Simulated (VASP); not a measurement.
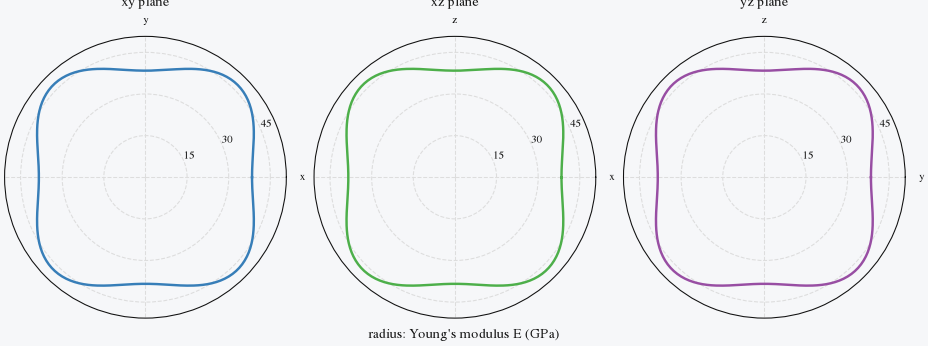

The picture above shows the Young's modulus as a function of direction in the xy, xz and yz planes.

Calculation (VASP 6.6.1): plane-wave DFT, no spin polarisation; elastic constants in Voigt order on the axes of the given cell. Level: PBE.

**For which of these solids was it computed?**
A. NaH, Fm-3m (No. 225), 14.1 Å³/atom
B. Ge, Fd-3m (No. 227), 24.0 Å³/atom
C. BN, F-43m (No. 216), 6.0 Å³/atom

A, NaH: E along x, y, z: 38.4, 38.4, 38.4 GPa. The others give: Ge, E along x, y, z: 79.3, 79.3, 79.3 GPa; BN, E along x, y, z: 719, 719, 719 GPa.

Cost: 3 timed runs behind this (PBE elastic-constant) needed 2.6 to 6.4 min of wall time each, on one MPI rank of Intel Xeon 6975P-C (Granite Rapids) or Intel Xeon Platinum 8175M (Skylake/Cascade Lake). Shared hosts.
